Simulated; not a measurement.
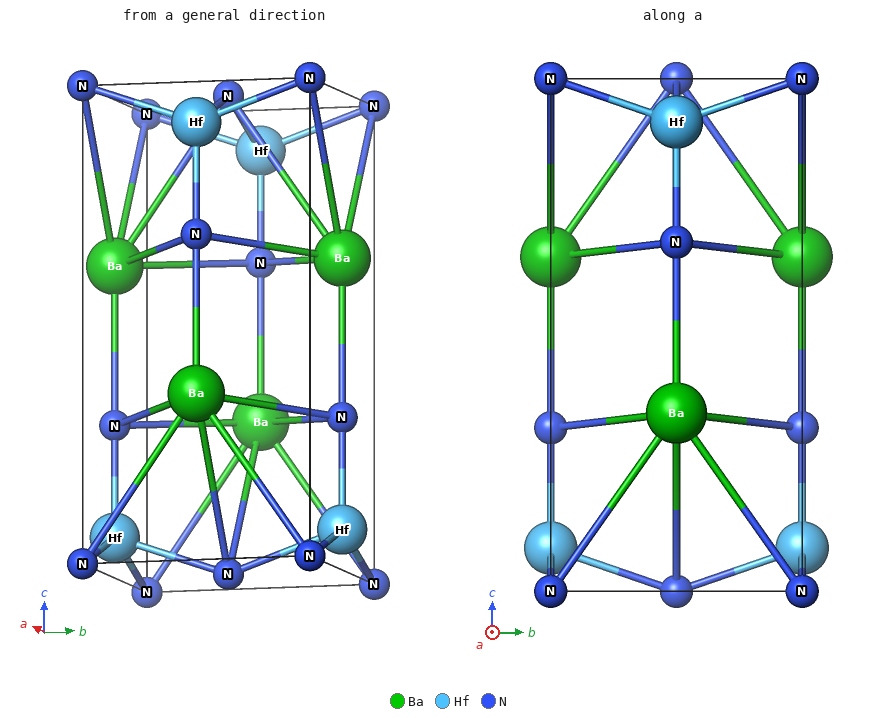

View from a general direction and along the a axis, drawn as a ball-and-stick model. Thin lines show the conventional unit cell, with boundary atoms drawn in all their periodic places.

Contacts drawn as bonds: Ba–N up to 3.72 Å, Hf–N up to 2.62 Å (cut-off distances).

Work out the formula from the picture.

Answer. BaHfN$_{2}$. The cell holds 2 Ba, 2 Hf, 4 N, counting shared atoms by their share.

State the lattice type.

Answer. Primitive tetragonal.

State the space group and its number.

Answer. P4/nmm (No. 129), with Ba on 2c, Hf on 2c, N on 2c and N on 2a.

How do the bonded atoms link up through the crystal?

Answer. With all bonds counted the structure is a three-dimensional framework. Leaving out the bonds to Ba, what remains is HfN2 layers parallel to (001).

Starting structure: a structure listed in the Materials Project. Earlier steps of the study may have refined or changed the cell and positions. It went into a calculation with the program.

Cost: the PBE single point behind this (8 atoms in its input) needed 3.2 s on 4 threads (processor not recorded). Command: `dft run input.yaml --threads 4 --pin off --max-ram 5120MiB --backend cpu --events-out ev --progress --plain --runs-dir out`. The program was a development build.
